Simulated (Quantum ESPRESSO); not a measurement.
# Energy of TiSi along an even scaling of the cell

System: TiSi (Cmmm, 2 atoms in the cell).
Method: Kohn-Sham DFT of a periodic cell, r2SCAN, SG15 PBE 1.2, no spin polarisation (Quantum ESPRESSO 7.5).

The 7 runs differ only in the geometry, by an even scaling of the cell at fixed fractional positions. The structure derives from a Materials Project entry.

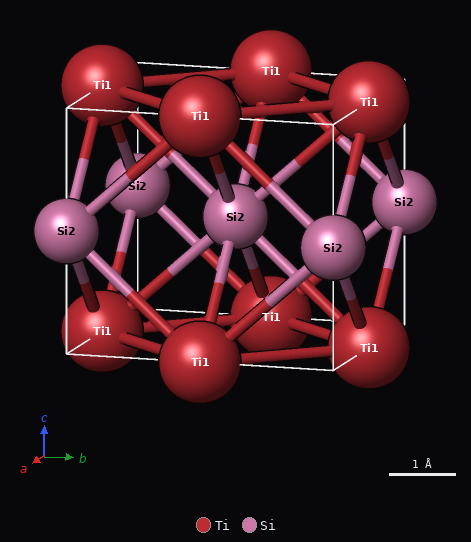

Figure 1. The structure of run 4 (ball-and-stick view of the cell 2 times as large as that of the calculation, set on its symmetry axes, seen slightly off an axis; atoms are numbered from 1 in the order of the input). An atom can appear more than once, as a periodic image.

## Input of run 4
```
&CONTROL
  calculation = 'scf'
  prefix = 'pwscf'
  outdir = './tmp'
  pseudo_dir = './pseudo'
  tstress = .true.
  disk_io = 'nowf'
/
&SYSTEM
  ibrav = 0
  nat = 2
  ntyp = 2
  ecutwfc = 70
  nbnd = 14
  input_dft = 'r2scan'
  occupations = 'smearing'
  smearing = 'fd'
  degauss = 0.00367493
  nosym = .true.
  nr1 = 32
  nr2 = 32
  nr3 = 40
/
&ELECTRONS
  conv_thr = 1d-08
  electron_maxstep = 120
  mixing_beta = 0.5
/
ATOMIC_SPECIES
Ti    47.8670 Ti_ONCV_PBE-1.2.upf
Si    28.0850 Si_ONCV_PBE-1.2.upf
CELL_PARAMETERS angstrom
   1.8161780000   -2.1176240000    0.0000000000
   1.8161780000    2.1176240000    0.0000000000
   0.0000000000    0.0000000000    3.8039340000
ATOMIC_POSITIONS crystal
Ti     0.5000000000    0.5000000000    0.0000000000
Si     0.0000000000    0.0000000000    0.5000000000
K_POINTS automatic
8 8 6 0 0 0
```

Command:
```bash
OMP_NUM_THREADS=1 mpirun -n 2 pw.x -nk 2 -in pw.in > pw.out
```

Lattice vectors (Å) and fractional positions of run 4:
```
   1.816178   -2.117624    0.000000
   1.816178    2.117624    0.000000
   0.000000    0.000000    3.803934
Ti  0.500000  0.500000  0.000000
Si  0.000000  0.000000  0.500000
```

Run 2 differs from it as follows:
```diff
-   1.8161780000   -2.1176240000    0.0000000000
-   1.8161780000    2.1176240000    0.0000000000
-   0.0000000000    0.0000000000    3.8039340000
+   1.7916320451   -2.0890039511    0.0000000000
+   1.7916320451    2.0890039511    0.0000000000
+   0.0000000000    0.0000000000    3.7525231843
```

## Results, with one run withheld

| run | volume per atom (Å³) | free energy per atom, from the lowest run given (meV) | pressure (GPa) |
| --- | --- | --- | --- |
| 1 | 13.752 | 19.41 | 8.58 |
| 2 | 14.045 | ? | ? |
| 3 | 14.337 | 0.70 | 1.85 |
| 4 | 14.630 | 0.00 | −1.06 |
| 5 | 14.922 | 4.37 | −3.70 |
| 6 | 15.215 | 13.33 | −6.09 |
| 7 | 15.508 | 26.44 | −8.24 |

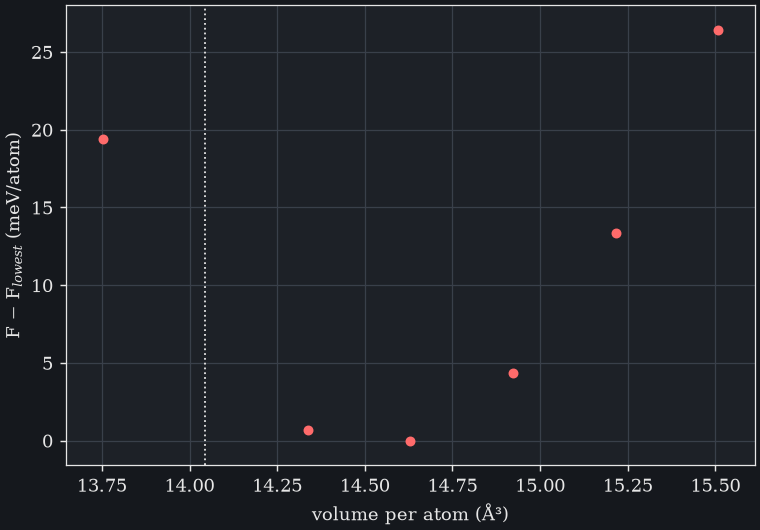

Figure 2. Free energy per atom of the runs given; the dotted line marks run 2.

Fit the runs given and predict run 2.

A cubic polynomial in V^(−2/3) (the Birch–Murnaghan form), fitted to the 6 runs given, misses them by at most 0.01 meV per atom. With x = V^(−2/3) − 0.16658 Å⁻², it reads F = 0.70522 − 1478.2 x + 5.1496e+05 x² − 83833 x³ (meV per atom). At run 2 it gives 6.95 meV per atom, and the run itself gives 6.98. The slope of the fit gives a pressure −dF/dV of 5.06 GPa there, and the run prints 5.06 GPa. The fit has its minimum at 14.520 Å³ per atom, where V d²F/dV² gives 142 GPa. Cell shape and fractional positions are held, so this is the stiffness under even scaling; the relaxed bulk modulus wasn't computed.

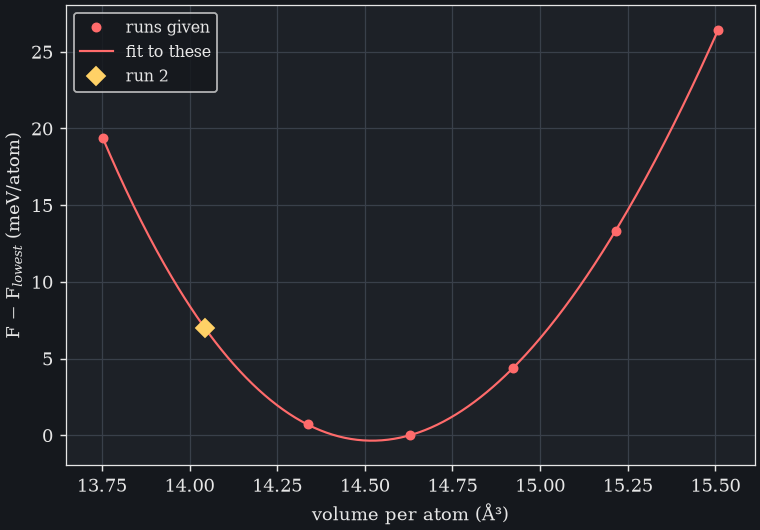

Figure 3. The fit and the withheld run.

## Some lines of the output (run 2)
```
[...]
     number of k points=   196  Fermi-Dirac smearing, width (Ry)=  0.0037
     total energy              =    -123.29868415 Ry
     total energy              =    -123.33598637 Ry
     total energy              =    -123.32999851 Ry
     total energy              =    -123.35883493 Ry
     total energy              =    -123.36023142 Ry
     total energy              =    -123.36026622 Ry
     total energy              =    -123.36026932 Ry
     total energy              =    -123.36026955 Ry
     the Fermi energy is    14.1933 ev
!    total energy              =    -123.36026956 Ry
     The total energy is F=E-TS. E is the sum of the following terms:
     Computing stress (Cartesian axis) and pressure
          total   stress  (Ry/bohr**3)                   (kbar)     P=       50.55
```

Notes: Further notes kept with the run: potentials made for another functional. Points of doubt noted for this run: potentials made for another functional.

Time and hardware: 7 timed runs behind this (r2SCAN single point; inputs of 2 atoms) took 76 to 86 s of wall time each (median 82 s), on 2 MPI ranks of Arm Neoverse V2. The hosts were shared, so the times are rough.
